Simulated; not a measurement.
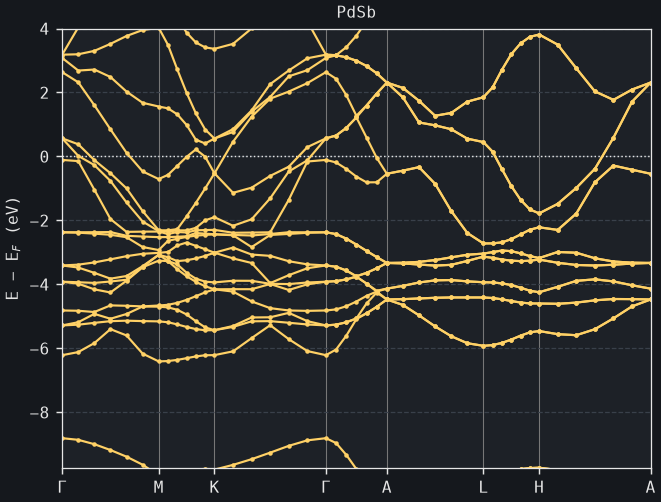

Band structure of NiAs-type PdSb, space group P6_3/mmc (No. 194), 4 atoms in the cell (a = 4.075 Å, c = 5.591 Å (hexagonal axes)). PBEsol, all-electron LAPW, no spin polarisation, no spin-orbit coupling, 8×8×5 k mesh, Fermi-Dirac smearing of 0.05 eV. Energies are counted from the Fermi level. The path runs straight from each named point to the next. The path has few k points, so lines between them are rough.

A metal: bands cross the Fermi level along this path. At M the nearest levels lie 0.71 eV below and 1.56 eV above the Fermi level.

Spin-orbit coupling is left out, which matters for Sb. Bands are joined in order of energy, so crossings between the computed points show as kinks or gaps.

The PBEsol band structure behind this (4 atoms in its input) took 22 s of wall time on 2 threads of AMD EPYC 7R13 (Zen 3), with a peak memory of 0.56 GiB. The host was shared, and the program was a development build.
